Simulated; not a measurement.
## Band-structure calculation of ZrO$_{2}$

System: ZrO$_{2}$ (P4₂/nmc, 6 atoms in the cell).
Method: DFT, r2SCAN with spin-orbit coupling, plane waves, PAW.

The structure derives from a Materials Project entry. The geometry comes from this level: r2SCAN (a point of a series of strains). It belongs to a series of runs on one base structure; here: hydrostatic strain -3.0%. Figures and captions count atoms from 1; the log counts them from 0 in places.

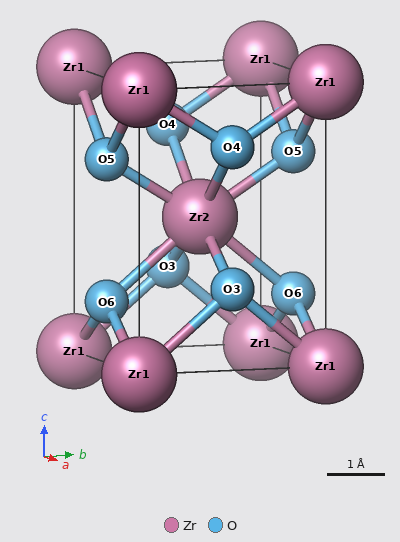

*The input geometry (ball-and-stick view of the cell of the calculation, seen slightly off an axis; atoms are numbered from 1 in the order of the input).*

Near neighbours in the crystal (not all of them lie inside the picture): Zr has 8 O at 2.06 to 2.27 Å; O has 4 Zr at 2.06 to 2.27 Å.

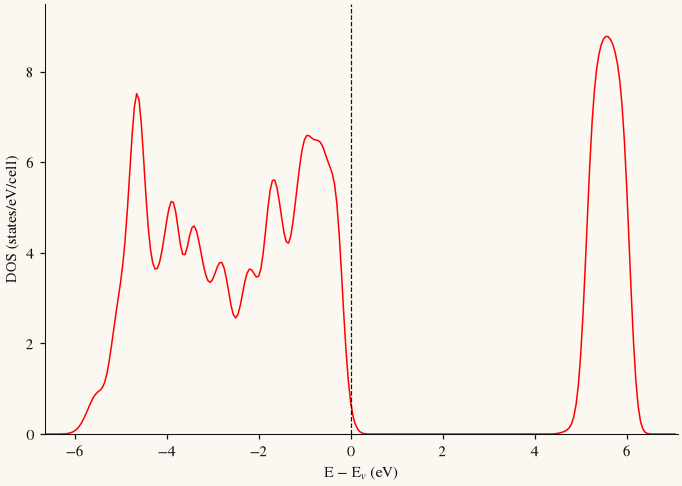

*Density of states (the curve is built from the levels of the k mesh with Gaussians 0.3 eV wide, which also blur the band edges), with energies from the valence-band top.*

There is a gap of 4.65 eV on the k-point mesh. Small ripples come from the finite k-point mesh.

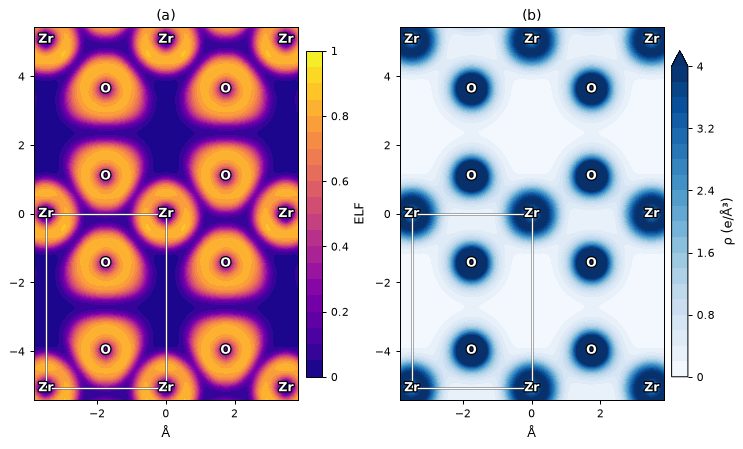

*(a) ELF; (b) valence pseudo-density on the (100) plane of the conventional cell.*

The section cuts through Zr and O sites. Zr–O (2.06 Å): ρ at the midpoint is about 0.74 e/Å³; the ELF peaks at about 0.85 in the valence shell of O, 0.6 Å from its nucleus, and drops to about 0.25 between the two atoms. Zr–O (2.27 Å): ρ at the midpoint is about 0.44 e/Å³; the ELF peaks at about 0.85 in the valence shell of O, 0.7 Å from its nucleus, and drops to about 0.15 between the two atoms. Away from the nuclei the density in this plane falls to 0.03 e/Å³ at its lowest. The strong features right at Zr lie inside the PAW spheres (semicore, d or f shells) and say nothing about bonding. The plotted fields are those of the smooth pseudo-waves, so they aren't physical inside the PAW spheres.

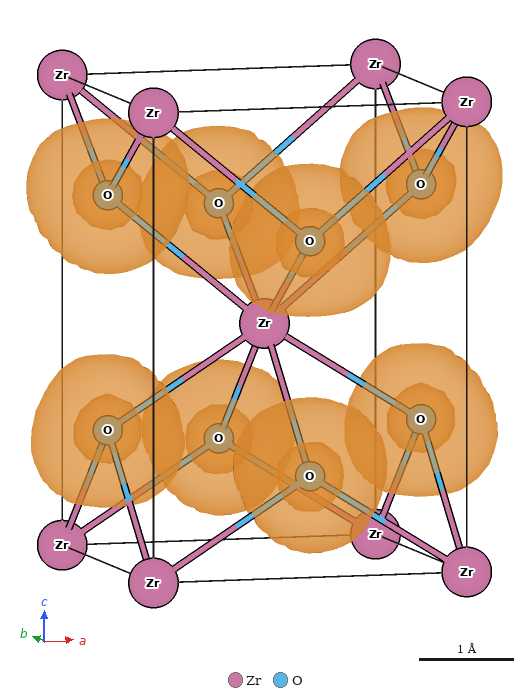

*Isosurface of the ELF at 0.7 (orange), seen slightly off an axis. Only the valence region is drawn (cores and ρ < 0.01 e/Å³ removed). Sticks mark near contacts. The outline is the cell set on symmetry axes.*

Values along some short contacts: Zr–O (2.06 Å): the ELF peaks at about 0.85 in the valence shell of O, 0.6 Å from its nucleus, and drops to about 0.25 between the two atoms. Zr–O (2.27 Å): the ELF peaks at about 0.85 in the valence shell of O, 0.7 Å from its nucleus, and drops to about 0.15 between the two atoms.

The input and output of the run follow.

## The input
```yaml
crystal:
  lattice:
    - [3.4929976829, 0.0, 0.0]
    - [0.0, 3.4929976829, 0.0]
    - [0.0, 0.0, 5.07034502]
  atoms:
    - { symbol: Zr, position: [0.0, 0.0, 0.0] }
    - { symbol: Zr, position: [0.5, 0.5, 0.5] }
    - { symbol: O, position: [0.0, 0.5, 0.2845712494] }
    - { symbol: O, position: [0.0, 0.5, 0.7845712494] }
    - { symbol: O, position: [0.5, 0.0, 0.7154287506] }
    - { symbol: O, position: [0.5, 0.0, 0.2154287506] }
kpoints:
  mp_grid: { grid: [8, 8, 6] }
  band_path:
    path:
      - [0.0, 0.0, 0.0]
      - [0.0, 0.5, 0.0]
      - [0.5, 0.5, 0.0]
      - [0.0, 0.0, 0.5]
      - [0.0, 0.5, 0.5]
      - [0.5, 0.5, 0.5]
    npoints: 1
hamiltonian:
  xc: r2scan
scf:
  occupations: { method: fixed }
  n_extra_bands: 10
magnetization:
  noncollinear: true
  spin_orbit: true
output:
  forces: true
  stress: true
  eigenvalues: true
  write_density: true
  write_potential: true
  elf: true
  volumetric_format: npy
```

## The program's output
```
scf.n_extra_bands = 10 over 48 filled bands (N_el = 48.0): the run solves 58 bands
Engine: dft, x86_64-unknown-linux-gnu
Pseudopotentials: kind: paw_fr
Pseudopotential: Zr, paw_fr, valence charge 12, recommended cutoff 500 eV (meta_gga), Zr.paw#standard-fr
Pseudopotential: O, paw_fr, valence charge 6, recommended cutoff 500 eV (meta_gga), O.paw#standard-fr
Functional definition: r2SCAN
  parameter k0 = 0.174
  parameter k1 = 0.065
  parameter a1 = 4.9479
  exchange = r2scan_x(k0 = k0, k1 = k1, a1 = a1)
  correlation = r2scan_c
non-collinear run that drives no moment, with spin-orbit: no starting moment large enough to seed its density (crystal.atoms[].spin), no starting occupations that ask for one, no magnetisation constraint and no magnetic field, so the semilocal B_xc is pinned to zero
Crystal: 6 atoms, lattice volume = 61.863 Å³
Basis set: ecut = 500 eV, 1579 PW (Γ), exchange–correlation on 108×108×160 points (64 copies of the dense FFT grid, shifted against one another)
Bands: 58, of which v1, the nominal top of the filled ones, is band 48 counted from 1 (47 counted from 0)
Symmetry: 16 space group operations + 16 with time reversal
Magnetic group: BNS 137.508 (UNI 1168), of the structure as read, at distance tolerance 4.0e-5 Å
k-points: 60 of 384
Projection manifold: j_resolved (fully-relativistic pseudo-atomic orbitals)
Non-local potential: Zr, projectors of the file, l = 0: 3, l = 1: 4, l = 2: 4, l = 3: 4
Non-local potential: O, projectors of the file, l = 0: 2, l = 1: 4, l = 2: 2
PAW form: soft (Blöchl's): semilocal exchange-correlation on the pseudo side does not see the compensation charge
PAW frozen core: Zr, regenerated for the run's functional (the file was generated under x = pbe(κ = 0.804, μ = 0.2195149727645171), c = pbe(β = 0.06672455060314922))
PAW frozen core: O, regenerated for the run's functional (the file was generated under x = pbe(κ = 0.804, μ = 0.2195149727645171), c = pbe(β = 0.06672455060314922))
PAW one-centre angular grid: Zr, 590 points (default); XC on 224 Gauss nodes
PAW one-centre angular grid: O, 302 points (default); XC on 160 Gauss nodes
Initial density: superposition of atomic densities (chi_scale 0.1, normalization cell, long waves kept (reshape's long-wave potential 0.00 eV rms))
Initial wavefunctions: pseudopotential atomic-orbital guess
Functional: x = r2scan, c = r2scan; τ floored in thin density (d = 2e-4 eV/Å³)
SCF iter   1: F=—  HF=-10665.578998 eV  |F-HF|=—  |Δ(HF+E_count)|=         —  Δρ=7.47e-2  dr2=3.39e0  dr2_τ=2.00e-1  dr2_m=0.00e0 (ungated)  ethr=3.10e-3  |M|=0.00e0 ∫|m|=0.00e0 μB  |m|>n=0.0e0 m-floor=0.0e0 τ_xc=0.0e0  β_m=0.30  ⟨swp⟩=4.0  Hψ=7623  notcnv=0  defer=152
preconditioner: auto → Resta (q_TF=auto, 2.615 Å⁻¹)  ε∞=4.0  [insulator: Δε(μ)=5.247 eV  Ē_g=18.137 eV  n_scr=20 (ndim 8)  ℏωp=31.3 eV  f_vac=0.000  ε∞_Penn≈4.0]
spin=Noncollinear: Resta preconditioning applied to the charge; magnetization (m_x, m_y, m_z) channels mix plain (no charge-response kernel on spin).
SCF iter   2: F=—  HF=-10665.491247 eV  |F-HF|=—  |Δ(HF+E_count)|=   8.78e-2  Δρ=4.82e-2  dr2=1.26e0  dr2_τ=2.19e-2  dr2_m=0.00e0 (ungated)  ethr=3.10e-3  |M|=0.00e0 ∫|m|=0.00e0 μB  |m|>n=0.0e0 m-floor=0.0e0 τ_xc=0.0e0  β_m=0.50  ⟨swp⟩=2.4  Hψ=3071  notcnv=0  defer=224
SCF iter   3: F=—  HF=-10665.733798 eV  |F-HF|=—  |Δ(HF+E_count)|=   2.43e-1  Δρ=1.91e-2  dr2=1.70e-1  dr2_τ=3.11e-3  dr2_m=0.00e0 (ungated)  ethr=2.63e-3  |M|=0.00e0 ∫|m|=0.00e0 μB  |m|>n=0.0e0 m-floor=0.0e0 τ_xc=0.0e0  β_m=0.70  ⟨swp⟩=2.0  Hψ=2500  notcnv=0  defer=234
SCF iter   4: F=—  HF=-10665.753824 eV  |F-HF|=—  |Δ(HF+E_count)|=   2.00e-2  Δρ=2.60e-3  dr2=3.17e-3  dr2_τ=1.00e-4  dr2_m=0.00e0 (ungated)  ethr=3.55e-4  |M|=0.00e0 ∫|m|=0.00e0 μB  |m|>n=0.0e0 m-floor=0.0e0 τ_xc=0.0e0  β_m=0.85  ⟨swp⟩=2.7  Hψ=2691  notcnv=0  defer=334
SCF iter   5: F=—  HF=-10665.755272 eV  |F-HF|=—  |Δ(HF+E_count)|=   1.45e-3  Δρ=6.91e-4  dr2=2.82e-4  dr2_τ=9.25e-6  dr2_m=0.00e0 (ungated)  ethr=6.60e-6  |M|=0.00e0 ∫|m|=0.00e0 μB  |m|>n=0.0e0 m-floor=0.0e0 τ_xc=0.0e0  β_m=0.89  ⟨swp⟩=2.3  Hψ=2875  notcnv=0  defer=360
SCF iter   6: F=—  HF=-10665.755138 eV  |F-HF|=—  |Δ(HF+E_count)|=   1.33e-4  Δρ=1.39e-4  dr2=8.23e-6  dr2_τ=1.74e-7  dr2_m=0.00e0 (ungated)  ethr=5.88e-7  |M|=0.00e0 ∫|m|=0.00e0 μB  |m|>n=0.0e0 m-floor=0.0e0 τ_xc=0.0e0  β_m=0.94  ⟨swp⟩=2.1  Hψ=2481  notcnv=0  defer=262
SCF iter   7: F=—  HF=-10665.755126 eV  |F-HF|=—  |Δ(HF+E_count)|=   1.22e-5  Δρ=1.58e-5  dr2=6.46e-8  dr2_τ=8.56e-9  dr2_m=0.00e0 (ungated)  ethr=2.08e-10  |M|=0.00e0 ∫|m|=0.00e0 μB  |m|>n=0.0e0 m-floor=0.0e0 τ_xc=0.0e0  β_m=0.97  ⟨swp⟩=18.4  Hψ=15821  notcnv=0
SCF iter   8: F=-10665.755126 eV  HF=-10665.755126 eV  |F-HF|=8.69e-10  |Δ(HF+E_count)|=   5.64e-8  Δρ=2.31e-6  dr2=2.20e-9  dr2_τ=1.23e-10  dr2_m=0.00e0 (ungated)  ethr=1.35e-10  |M|=0.00e0 ∫|m|=0.00e0 μB  |m|>n=0.0e0 m-floor=0.0e0 τ_xc=0.0e0  ⟨swp⟩=5.6  Hψ=10601  notcnv=0
SCF 1 converged in 8 iterations: F = -10665.755126 eV  dr2 = 2.20e-9
  greatest PAW one-centre occupation: 0.991 electrons in one spin orbital (limit 2), on the Zr atom at site 1 (counted from 0), in its partial waves of l = 1
NSCF: frozen V_eff on 6 k-points
SCF converged after 8 iterations
Magnetization: |M| = 0.0000 μB,  M = (+0.0000, +0.0000, +0.0000) μB
Absolute magnetization: 0.0000 μB (∫|m|)
  site 0: m = (+0.0000, +0.0000, +0.0000) μB, |m| = 0.0000 μB  (R = 0.85 Å)
  site 1: m = (+0.0000, +0.0000, +0.0000) μB, |m| = 0.0000 μB  (R = 0.85 Å)
  site 2: m = (+0.0000, +0.0000, +0.0000) μB, |m| = 0.0000 μB  (R = 0.85 Å)
  site 3: m = (+0.0000, +0.0000, +0.0000) μB, |m| = 0.0000 μB  (R = 0.85 Å)
  site 4: m = (+0.0000, +0.0000, +0.0000) μB, |m| = 0.0000 μB  (R = 0.85 Å)
  site 5: m = (+0.0000, +0.0000, +0.0000) μB, |m| = 0.0000 μB  (R = 0.85 Å)
Free energy (F): -10665.755126 eV
Harris-Foulkes:  -10665.755126 eV  (|F-HF|=8.69e-10)
Internal energy: -10665.755126 eV  (E = F + TS)
E sigma→0 (E₀):  -10665.755126 eV
Fermi energy:    12.487237 eV
--- Per-component energies (eV) ---
  E_band       = -112.533098
  E_kinetic    = 1393.413493
  E_local      = -2194.987928  (includes V_loc(G=0)·N_el)
  E_nonlocal   = 339.800869
  E_hartree    = 731.480986
  E_xc         = -614.919425
  E_vxc        = -857.779295  (∫ρ·V_xc dr)
  E_paw        = -6570.487745  (= ΣΔE_a)
  E_vpaw       = -307.624217  (= ΣTr[D̂ρ^β])
  E_aug_tail   = 0.004160  (compensation charges beyond the density's cutoff)
  E_vtau       = 51.679683  (kinetic-family band-sum trace: ∫τ·v_τ [+ j·A + Jᵃ·Aᵃ] dr)
  E_ewald      = -3749.601422
  E_core_change = -0.458115  (= ΣΔE_core)
  E_smearing   = -0.000000  (= −TS)
  E_closure    = -0.000000  (closes the sum)
  Σ components = -10665.755126   (vs F -10665.755126, Δ=0.00e0)
--- Forces (eV/Å), atoms counted from 1 ---
  atom   1  Zr     0.00000000     0.00000000     0.00000000
  atom   2  Zr     0.00000000     0.00000000    -0.00000000
  atom   3  O      0.00000000     0.00000000     0.00002156
  atom   4  O      0.00000000     0.00000000     0.00002156
  atom   5  O      0.00000000     0.00000000    -0.00002156
  atom   6  O      0.00000000     0.00000000    -0.00002156
  max |Σ_I F_I| component: 2.43e-17 eV/Å
--- Stress (GPa, compression-positive) ---
       24.667735       0.000000       0.000000
        0.000000      24.667735       0.000000
        0.000000       0.000000      17.369557
  P = ⅓ Tr σ = 22.2350 GPa (222.350 kbar)
--- Band table (eV; the first three rows and the last of 60) ---
  k-point 0: bands = ["-36.2551", "-36.2551", "-36.1671", "-36.1671", "-15.1189", "-15.1189", "-14.6062", "-14.6062", "-13.6084", "-13.6084", "-13.0745", "-13.0745", "-12.8558", "-12.8558", "-12.8413", "-12.8413", "-6.6330", "-6.6330", "-5.2367", "-5.2367", "-4.1677", "-4.1677", "-4.0498", "-4.0498", "6.7156", "6.7156", "7.1381", "7.1381", "7.2046", "7.2046", "7.2105", "7.2105", "9.5713", "9.5713", "9.6793", "9.6793", "11.1165", "11.1165", "11.1211", "11.1211", "12.0104", "12.0104", "12.0786", "12.0786", "12.2537", "12.2537", "12.2776", "12.2776", "17.1332", "17.1332", "17.5576", "17.5576", "17.7299", "17.7299", "18.5409", "18.5409", "19.9058", "19.9058"]
  k-point 1: bands = ["-36.2492", "-36.2492", "-36.1730", "-36.1730", "-15.0829", "-15.0829", "-14.6382", "-14.6382", "-13.5721", "-13.5721", "-13.0592", "-13.0592", "-12.9258", "-12.9258", "-12.8573", "-12.8573", "-6.4676", "-6.4676", "-5.1677", "-5.1677", "-4.3536", "-4.3536", "-4.1326", "-4.1326", "6.9816", "6.9816", "7.3027", "7.3027", "7.3042", "7.3042", "7.4257", "7.4257", "9.2293", "9.2293", "9.3118", "9.3118", "11.3655", "11.3655", "11.4038", "11.4038", "11.4325", "11.4325", "11.7361", "11.7361", "12.2751", "12.2751", "12.3018", "12.3018", "17.2124", "17.2124", "17.6686", "17.6686", "17.8704", "17.8704", "18.4274", "18.4274", "20.3336", "20.3336"]
  k-point 2: bands = ["-36.2332", "-36.2332", "-36.1892", "-36.1892", "-14.9854", "-14.9854", "-14.7278", "-14.7278", "-13.4654", "-13.4654", "-13.0984", "-13.0984", "-13.0171", "-13.0171", "-12.9006", "-12.9006", "-6.0240", "-6.0240", "-4.9721", "-4.9721", "-4.8193", "-4.8193", "-4.3740", "-4.3740", "7.5809", "7.5809", "7.5918", "7.5918", "7.7307", "7.7307", "8.2269", "8.2269", "8.6127", "8.6127", "8.6653", "8.6653", "10.1483", "10.1483", "10.6722", "10.6722", "11.8301", "11.8301", "11.8574", "11.8574", "12.3217", "12.3217", "12.3445", "12.3445", "17.4374", "17.4374", "17.9289", "17.9289", "18.0997", "18.0997", "18.1347", "18.1347", "21.2509", "21.2509"]
  k-point 59: bands = ["-36.1579", "-36.1579", "-36.1579", "-36.1579", "-15.1003", "-15.1003", "-15.1003", "-15.1003", "-13.6551", "-13.6551", "-13.6551", "-13.6551", "-13.2483", "-13.2483", "-13.2483", "-13.2483", "-4.6394", "-4.6394", "-4.6394", "-4.6394", "-4.4879", "-4.4879", "-4.4879", "-4.4879", "7.7251", "7.7251", "7.7251", "7.7251", "7.9392", "7.9392", "7.9392", "7.9392", "10.2673", "10.2673", "10.2673", "10.2673", "10.3319", "10.3319", "10.3319", "10.3319", "11.1612", "11.1612", "11.1612", "11.1612", "12.4872", "12.4872", "12.4872", "12.4872", "18.4411", "18.4411", "18.4411", "18.4411", "18.4974", "18.4974", "18.4974", "18.4974", "20.2435", "20.2435"]
```

## File v_z.tsv
```
# z_ang	v_es[eV]	v_tot[eV]	b_x[eV]	b_y[eV]	b_z[eV]
# format = dft-planar-average/11
# xc	r2scan
# density_cutoff_ev	2000
# datasets	Zr=:simpson_from_first_knot:soft:shift=0	O=:simpson_from_first_knot:soft:shift=0
# lattice	3.492997683	0.000000000	0.000000000
# lattice	0.000000000	3.492997683	0.000000000
# lattice	0.000000000	0.000000000	5.070345020
# sites	6
# site	40	0.000000000	0.000000000	0.000000000
# site	40	1.746498841	1.746498841	2.535172510
# site	8	0.000000000	1.746498841	1.442874417
# site	8	0.000000000	1.746498841	3.978046927
# site	8	1.746498841	0.000000000	3.627470603
# site	8	1.746498841	0.000000000	1.092298093
0.000000	1.672236e0	-9.772792e0	0.000000e0	0.000000e0	0.000000e0
0.126759	2.057921e0	-9.461380e0	0.000000e0	0.000000e0	0.000000e0
0.253517	3.161248e0	-8.644820e0	0.000000e0	0.000000e0	0.000000e0
0.380276	4.723737e0	-7.369814e0	0.000000e0	0.000000e0	0.000000e0
0.507035	6.067613e0	-6.286820e0	0.000000e0	0.000000e0	0.000000e0
0.633793	7.152716e0	-5.563334e0	0.000000e0	0.000000e0	0.000000e0
0.760552	7.832880e0	-5.261135e0	0.000000e0	0.000000e0	0.000000e0
0.887310	7.596739e0	-5.777581e0	0.000000e0	0.000000e0	0.000000e0
1.014069	6.956296e0	-6.760913e0	0.000000e0	0.000000e0	0.000000e0
1.140828	6.449566e0	-7.661651e0	0.000000e0	0.000000e0	0.000000e0
1.267586	6.252249e0	-7.988152e0	0.000000e0	0.000000e0	0.000000e0
1.394345	6.449566e0	-7.661651e0	0.000000e0	0.000000e0	0.000000e0
1.521104	6.956296e0	-6.760913e0	0.000000e0	0.000000e0	0.000000e0
1.647862	7.596739e0	-5.777581e0	0.000000e0	0.000000e0	0.000000e0
1.774621	7.832880e0	-5.261135e0	0.000000e0	0.000000e0	0.000000e0
1.901379	7.152716e0	-5.563334e0	0.000000e0	0.000000e0	0.000000e0
2.028138	6.067613e0	-6.286820e0	0.000000e0	0.000000e0	0.000000e0
2.154897	4.723737e0	-7.369814e0	0.000000e0	0.000000e0	0.000000e0
2.281655	3.161248e0	-8.644820e0	0.000000e0	0.000000e0	0.000000e0
2.408414	2.057921e0	-9.461380e0	0.000000e0	0.000000e0	0.000000e0
2.535173	1.672236e0	-9.772792e0	0.000000e0	0.000000e0	0.000000e0
2.661931	2.057921e0	-9.461380e0	0.000000e0	0.000000e0	0.000000e0
2.788690	3.161248e0	-8.644820e0	0.000000e0	0.000000e0	0.000000e0
2.915448	4.723737e0	-7.369814e0	0.000000e0	0.000000e0	0.000000e0
3.042207	6.067613e0	-6.286820e0	0.000000e0	0.000000e0	0.000000e0
3.168966	7.152716e0	-5.563334e0	0.000000e0	0.000000e0	0.000000e0
3.295724	7.832880e0	-5.261135e0	0.000000e0	0.000000e0	0.000000e0
3.422483	7.596739e0	-5.777581e0	0.000000e0	0.000000e0	0.000000e0
3.549242	6.956296e0	-6.760913e0	0.000000e0	0.000000e0	0.000000e0
3.676000	6.449566e0	-7.661651e0	0.000000e0	0.000000e0	0.000000e0
3.802759	6.252249e0	-7.988152e0	0.000000e0	0.000000e0	0.000000e0
3.929517	6.449566e0	-7.661651e0	0.000000e0	0.000000e0	0.000000e0
4.056276	6.956296e0	-6.760913e0	0.000000e0	0.000000e0	0.000000e0
4.183035	7.596739e0	-5.777581e0	0.000000e0	0.000000e0	0.000000e0
4.309793	7.832880e0	-5.261135e0	0.000000e0	0.000000e0	0.000000e0
4.436552	7.152716e0	-5.563334e0	0.000000e0	0.000000e0	0.000000e0
4.563311	6.067613e0	-6.286820e0	0.000000e0	0.000000e0	0.000000e0
4.690069	4.723737e0	-7.369814e0	0.000000e0	0.000000e0	0.000000e0
4.816828	3.161248e0	-8.644820e0	0.000000e0	0.000000e0	0.000000e0
4.943586	2.057921e0	-9.461380e0	0.000000e0	0.000000e0	0.000000e0
```

## Summary

- outcome: converged
- space group (tolerance 0.01 Å): P4₂/nmc (137)
- electrons treated: 48
- free energy: −10665.7551 eV
- Fermi energy: 12.487 eV
- gap on the k-point mesh: 4.65 eV
- net moment of the cell: 0.00 μB
- integrated absolute moment: 0.00 μB
- pressure: 22.24 GPa
- largest force (length of the vector): under 0.001 eV/Å
- hardware: 1 × NVIDIA H100 80GB HBM3, 2 threads of AMD EPYC (Zen 3), 264 GiB of memory available, shared host
- wall time: 4.7 s (CPU time 7.6 s)
- peak memory: 1.4 GiB

## Remarks

The cell is under a pressure of 22 GPa at this level, so it is not at its volume of zero pressure.
